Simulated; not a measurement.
# CrAgO2: single-point calculation (part 2 of 2)

The same run, continued: CrAgO2 (R-3m, 4 atoms in the cell); DFT, PBE+U, all-electron LAPW, scalar-relativistic, Ueff = 3 eV on Cr d, spin-polarised; 11×11×11 k-mesh, Fermi–Dirac smearing of 0.03 eV, collinear spins. The structure derives from an entry of the Crystallography Open Database. It belongs to a series of runs on one base structure; here: U = 3 eV on Cr d, LAPW.

Geometry of the input (Å; fractional positions):
```
1.4925  0.8617  6.1700
-1.4925  0.8617  6.1700
0.0000  -1.7234  6.1700
Cr 0.5000  0.5000  0.5000
Ag 0.0000  0.0000  0.0000
O  0.1119  0.1119  0.1119
O  0.8881  0.8881  0.8881
```

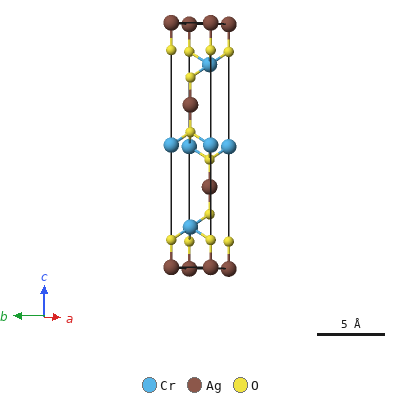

Fig. 1: The structure as given in the input (ball-and-stick view of the cell 3 times as large as that of the calculation, set on its symmetry axes, seen at an oblique angle).

Output, continued
```
--- Per-component energies (eV) ---
  E_band       = -12376.991206
  E_kinetic    = 184272.091916
  E_xc         = -5861.809988
  E_hubbard    = 1.606676  (on-site DFT+U / exact-exchange correction)
  E_vhub       = -3.291792  (the Hubbard potential's part of the band-sum identity)
  E_electrostatic = -355759.434386  (all electrons and nuclei)
  E_smearing   = -0.000000  (= −TS)
  E_closure    = 0.000000  (closes the sum)
  E_atoms      = -177321.634783  (free atoms, spherical and without spin; not in F)
  Σ components = -177347.545782   (vs F -177347.545782, Δ=0.00e0)
  Basis errors (estimates in eV, not in F): energy 4.8e-4 per atom: plane waves 4.3e-4 (2.5e-4 summed), levels above the bands 7.5e-186, relativity 4.8e-8, radial functions 5.0e-5, core shells 3.7e-7; eigenvalues (radial functions only) 2.3e-5; not estimated: angular momenta, meshes, grids; target (lapw.basis_error) 1.0e-3; muffin-tin radii O 0.914 Å, Cr 1.086 Å, Ag 1.145 Å
--- Forces (eV/Å), atoms counted from 1 ---
  atom   1  Cr     0.00000000     0.00000000     0.00000000
  atom   2  Ag    -0.00000000     0.00000000     0.00000000
  atom   3  O      0.00000000     0.00000000     0.32004112
  atom   4  O      0.00000000    -0.00000000    -0.32004112
  max |Σ_I F_I| component: 5.55e-17 eV/Å
--- Stress (GPa, compression-positive) ---
        6.344951       0.000000       0.000000
        0.000000       6.344951       0.000000
        0.000000       0.000000       6.541278
  P = ⅓ Tr σ = 6.4104 GPa (64.104 kbar)
--- Band table (eV; the first three rows and the last of 292) ---
  k-point 0 ↑: bands = ["-545.5571", "-545.5571", "-545.5522", "-540.2054", "-540.2054", "-540.0636", "-492.5418", "-492.5417", "-341.3932", "-341.3932", "-341.2822", "-341.2814", "-341.2814", "-78.0818", "-59.6684", "-41.6084", "-41.5075", "-41.5075", "-30.9857", "-30.9226", "-30.9226", "-6.2281", "-4.7142", "5.3381", "7.9260", "7.9462", "7.9462", "9.3488", "9.3488", "9.9506", "10.1807", "10.1807", "11.1423", "11.1423", "11.1848", "11.1848", "11.5193", "15.0535", "16.6886", "16.6886", "19.3192", "21.6041", "24.6061", "29.6676", "30.4872"]
  k-point 1 ↑: bands = ["-545.5571", "-545.5571", "-545.5522", "-540.2054", "-540.2054", "-540.0636", "-492.5418", "-492.5417", "-341.3932", "-341.3932", "-341.2822", "-341.2814", "-341.2814", "-78.0811", "-59.6661", "-41.6077", "-41.5142", "-41.5092", "-30.9832", "-30.9367", "-30.9257", "-6.1446", "-4.7170", "5.4543", "7.6870", "8.0226", "8.0639", "9.2912", "9.4434", "9.9691", "10.1812", "10.2270", "10.5832", "10.5913", "11.4672", "11.6030", "11.6750", "15.1919", "16.4520", "16.6504", "19.6993", "21.8409", "24.9417", "29.0012", "29.5734"]
  k-point 2 ↑: bands = ["-545.5571", "-545.5571", "-545.5522", "-540.2054", "-540.2054", "-540.0636", "-492.5418", "-492.5416", "-341.3932", "-341.3932", "-341.2822", "-341.2814", "-341.2814", "-78.0794", "-59.6606", "-41.6056", "-41.5322", "-41.5138", "-30.9773", "-30.9736", "-30.9340", "-5.9145", "-4.7276", "5.7744", "7.2216", "8.2271", "8.3382", "9.0799", "9.4713", "9.6898", "10.0517", "10.1198", "10.2170", "10.6150", "11.5560", "11.8059", "12.0192", "15.3939", "16.1154", "16.5698", "20.5534", "22.4688", "25.7933", "26.9819", "28.0685"]
  k-point 145 ↓: bands = ["-544.6818", "-544.6818", "-544.6430", "-540.2039", "-540.2039", "-540.0635", "-492.5673", "-492.5673", "-341.3914", "-341.3914", "-341.2818", "-341.2818", "-341.2809", "-78.0777", "-56.6115", "-41.6049", "-41.5118", "-41.5069", "-27.9698", "-27.9571", "-27.9253", "-5.9577", "-4.9032", "7.5551", "7.7187", "8.1578", "8.9847", "9.2179", "9.3408", "9.4627", "9.4653", "9.5911", "11.5725", "11.7136", "15.9670", "16.6254", "16.7238", "17.2959", "18.0945", "18.1012", "18.7979", "23.0077", "25.4656", "29.0633", "31.2328"]
Occupation matrices written to [file]
--- Löwdin populations: 4 sites ---
  site symbol       q [e]    m [muB]
     0     Cr     22.7394     2.9524
     1     Ag     46.4616     0.0430
     2      O      8.8106    -0.0212
     3      O      8.8106    -0.0212
  spilling = 0.002043 (of n_electrons = 87.000000)
--- Occupation matrices: 2 shells (run DFT+U table (ortho-atomic); ε = 3.12e-3) ---
  Cr0 d_3D: site group D3d (-3m)
  Cr0 d_3D up     Tr n = 3.6266  λ = 0.336 0.336 0.984 0.985 0.985  [2× xz 0.32 Eg(1.00) | 3× z2 0.33 Eg(0.67)]
  Cr0 d_3D dn     Tr n = 0.7101  λ = 0.070 0.085 0.085 0.235 0.235  [z2 1.00 A1g(1.00) | 2× x2-y2 0.29 Eg(1.00) | 2× xz 0.29 Eg(1.00)]
  Ag1 d_4D: site group D3d (-3m)
  Ag1 d_4D up     Tr n = 4.8685  λ = 0.893 0.992 0.992 0.995 0.995  [z2 1.00 A1g(1.00) | 4× xz 0.25 Eg(1.00)]
  Ag1 d_4D dn     Tr n = 4.8694  λ = 0.892 0.992 0.992 0.996 0.996  [z2 1.00 A1g(1.00) | 2× x2-y2 0.50 Eg(1.00) | 2× xz 0.50 Eg(1.00)]
  Tr n, λ and their labels are of the run-group-symmetrised matrices; stabiliser: 12 of 24 elements of G0×{1,Θ} (closed), max defect 2.7e-15 at τ = 6.6e-4
```

File populations.tsv
```
# site	symbol	l	j	q_up	q_dn
# orbitals = lowdin
# n_electrons = 87.000000
# spilling = 0.002043
# projection_atom_Cr: 1s2 2s2 2p6 3s2 3p6 3d5 4s1
# projection_atom_Ag: 1s2 2s2 2p6 3s2 3p6 3d10 4s2 4p6 4d10 5s1
# projection_atom_O: 1s2 2s2 2p4
0	Cr	0_1S	-	0.999992	0.999992
0	Cr	0_2S	-	0.999564	0.999551
0	Cr	0_3S	-	0.986731	0.986695
0	Cr	0_4S	-	0.235761	0.199698
0	Cr	1_2P	-	2.999992	2.999994
0	Cr	1_3P	-	2.997216	2.997458
0	Cr	2_3D	-	3.626625	0.710126
1	Ag	0_1S	-	1.000000	1.000000
1	Ag	0_2S	-	0.999980	0.999980
1	Ag	0_3S	-	0.999685	0.999674
1	Ag	0_4S	-	0.994735	0.994582
1	Ag	0_5S	-	0.390831	0.347068
1	Ag	1_2P	-	3.000000	3.000000
1	Ag	1_3P	-	2.999990	2.999990
1	Ag	1_4P	-	2.998649	2.998644
1	Ag	2_3D	-	4.999999	4.999999
1	Ag	2_4D	-	4.868467	4.869370
2	O	0_1S	-	0.999193	0.999146
2	O	0_2S	-	0.884027	0.883757
2	O	1_2P	-	2.511473	2.533029
3	O	0_1S	-	0.999193	0.999146
3	O	0_2S	-	0.884027	0.883757
3	O	1_2P	-	2.511473	2.533029
```

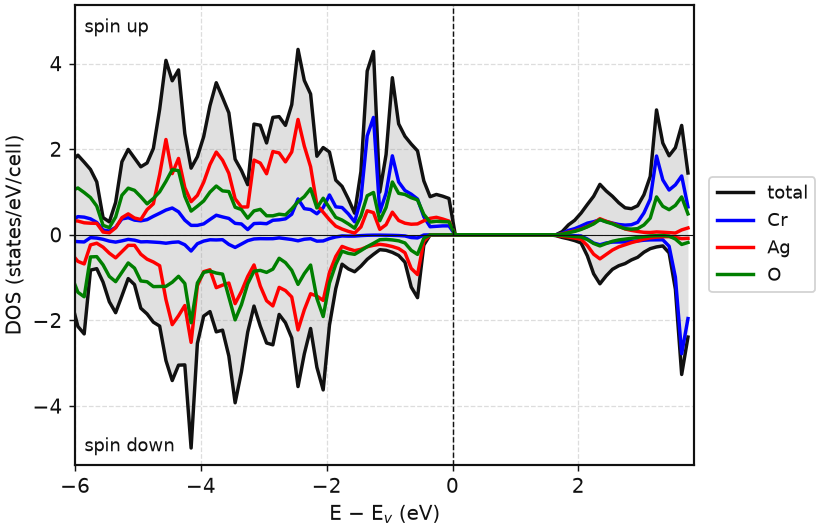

Fig. 2: Density of states (projected on atomic shells), with energies from the valence-band top. There is a gap of 1.58 eV on the k-point mesh.

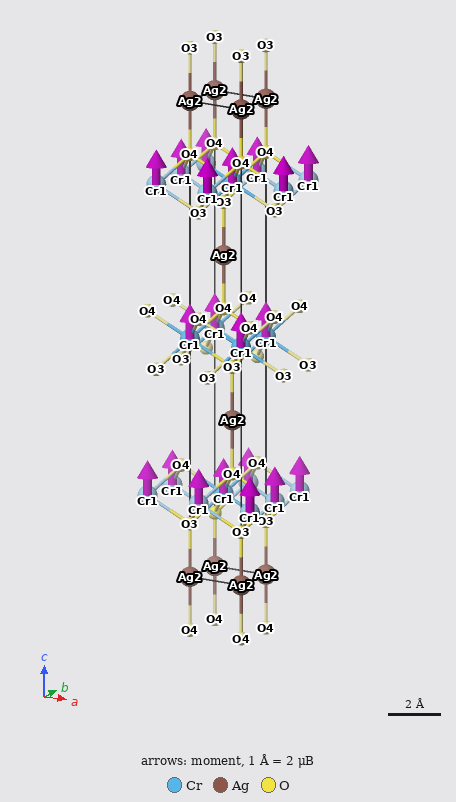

Fig. 3: Magnetic moments of the sites as pink arrows (ball-and-stick view of the cell 3 times as large as that of the calculation, set on its symmetry axes, seen slightly off an axis; neighbours outside the cell are drawn fainter; atoms are numbered from 1 in the order of the input); small moments hardly show. The run is collinear, so the axis drawn is arbitrary. Site moments: Cr1 (2.74 μB). They are counted near the atoms and needn't add up to the moment of the cell.

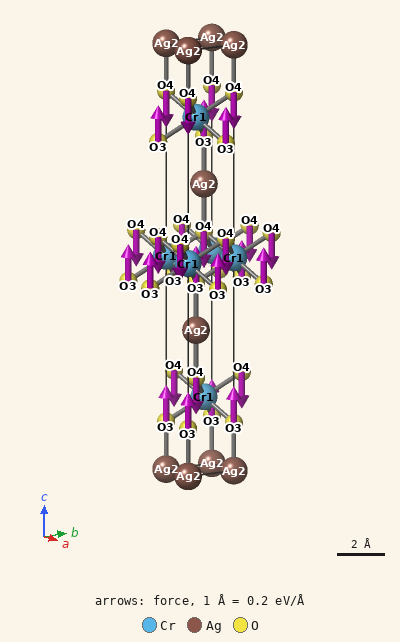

Fig. 4: Forces on the atoms as pink arrows (ball-and-stick view of the cell 3 times as large as that of the calculation, set on its symmetry axes, seen slightly off an axis; bonded neighbours outside the cell are drawn too; atoms are numbered from 1 in the order of the input). The largest act on O3, O4 (0.32 eV/Å). The geometry is not a stationary point of this energy.

Results in brief

- outcome: converged
- space group (tolerance 0.01 Å): R-3m (166)
- electrons in bands: 71
- free energy: −177347.5458 eV
- Fermi energy: 13.782 eV
- gap on the k-point mesh: 1.58 eV
- net moment of the cell: 3.00 μB
- integrated absolute moment: 3.17 μB
- pressure: 6.41 GPa
- largest force (length of the vector): 0.320 eV/Å
- wall time: 3.6 min (CPU time 7.1 min)
- peak memory: 1.9 GiB

Remarks

The cell is under a pressure of 6.4 GPa at this level, so it is not at its volume of zero pressure.

Hardware: 2 threads of AMD EPYC 7R43 (Zen 3). The host was shared with other jobs. The program was a development build.
